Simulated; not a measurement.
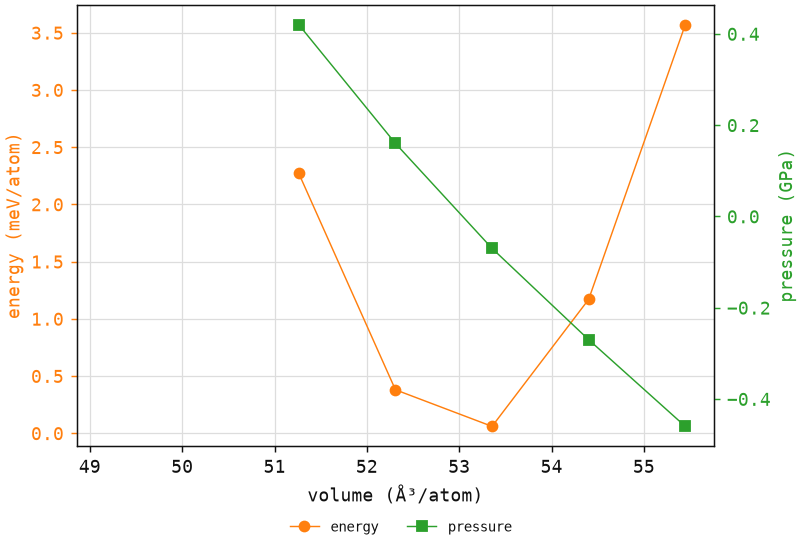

The figure shows the energy and pressure against volume for Rb₂Te, space group Fm-3m (No. 225).

Cell as given: a = 6.054 Å, b = 6.054 Å, c = 6.054 Å, α = 60.00°, β = 60.00°, γ = 60.00°; 3 atoms.

Calculation: plane-wave DFT, no spin polarisation; energies at scaled volumes of the given cell, shape and fractions fixed, counted from the fit's minimum, third-order Birch-Murnaghan fit. Level: PBE.

- k mesh: 6×6×6
- occupations: Fermi–Dirac
- smearing width: 0.05 eV
- potentials: built-in PAW
- wave cutoff: 420 eV
- density cutoff: 1680 eV

The points at volume 49.17 Å³/atom and 50.22 Å³/atom are left out of the plot. What values does the calculation give there?

```json
{"volume (Å³/atom)": "49.17", "energy (meV/atom)": "11.58", "pressure (GPa)": "1.03"}
{"volume (Å³/atom)": "50.22", "energy (meV/atom)": "5.94", "pressure (GPa)": "0.71"}
```

Run time: the PBE equation of state behind this (3 atoms in its input) took 6.8 s (wall time) on 2 threads of Intel Xeon 6975P-C (Granite Rapids). The host was shared, and the program was a development build.
